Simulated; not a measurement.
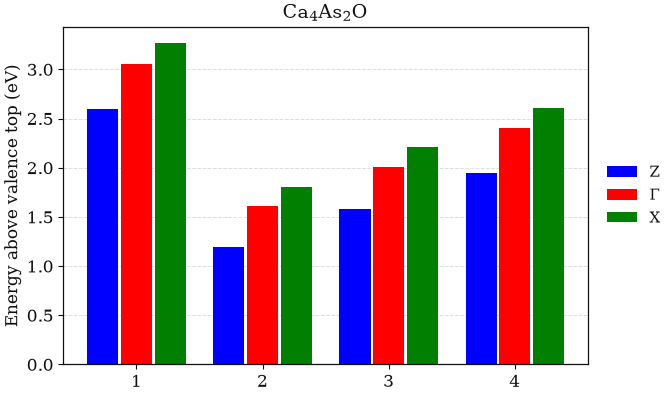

Lowest conduction level at each named k point, counted from the valence-band top at Γ, by several methods on one cell of Ca4As2O, space group I4/mmm (No. 139), 7 atoms in the primitive cell, relaxed with r2SCAN; a = 4.534 Å, c = 15.391 Å (tetragonal axes). All runs are without spin-orbit coupling and carry no moments. In reduced coordinates of the cell that was run, Z is (0.5, 0.5, −0.5) and X is (−0.5, 0.5, 0).

**Which column is which method? They are PBE0, HSE06, PBE and r2SCAN.**

1 is PBE0; 2 is PBE; 3 is r2SCAN; 4 is HSE06.

| method | program | Z (eV) | Γ (eV) | X (eV) |
| --- | --- | --- | --- | --- |
| PBE | unnamed code | 1.19 | 1.61 | 1.80 |
| r2SCAN | unnamed code | 1.58 | 2.01 | 2.21 |
| HSE06 | unnamed code | 1.95 | 2.40 | 2.61 |
| PBE0 | unnamed code | 2.60 | 3.06 | 3.27 |

**Does PBE0 shift these levels rigidly from PBE?**

The shifts are +1.41 eV at Z, +1.45 eV at Γ and +1.47 eV at X, and at points that aren't plotted +1.61 eV (N), +1.52 eV (P), +1.59 eV (Σ) and +1.48 eV (Y): over the named points that both runs hold, a spread of 0.20 eV on a mean of 1.50 eV, so one shift describes them only roughly.

Settings. PBE: built-in PAW set, 8×8×8 k mesh, 420 eV cutoff, Fermi-Dirac smearing of 0.02 eV. r2SCAN: built-in PAW set, 8×8×8 k mesh, 500 eV cutoff, fixed occupations. HSE06: built-in PAW set, 4×4×4 k mesh, 420 eV cutoff, fixed occupations. PBE0: built-in PAW set, 4×4×4 k mesh, 420 eV cutoff, fixed occupations.

Spin-orbit coupling is left out, which matters for As. The cell comes from a database of computed structures, and whether it is the stable form of this composition wasn't checked. r2SCAN, HSE06 and PBE0: the PAW data sets were made with another functional. LDA, GGA and most meta-GGA functionals understate gaps. HSE06 and PBE0: the k mesh is coarse, so the values aren't converged, least of all with exact exchange. In reduced coordinates of the cell that was run, N is (0, 0.5, −0.5), P is (−0.25, 0.75, −0.25), Σ is (−0.272, 0.272, −0.272) and Y is (−0.5, 0.5, −0.043).

Wall time of the runs with 7 atoms in the input: PBE band structure, 11 s; r2SCAN single point, 20 s; HSE06 single point, 2.3 min; PBE0 single point, 2.7 min. They ran on 4 threads of Arm Neoverse V1. Launch command: `dft run input.yaml --threads 4 --pin off --max-ram 5529MiB --backend cpu --events-out ev --progress --plain --runs-dir out`. The times give a sense of scale, and aren't a controlled comparison. The hosts were shared, and the program was a development build.
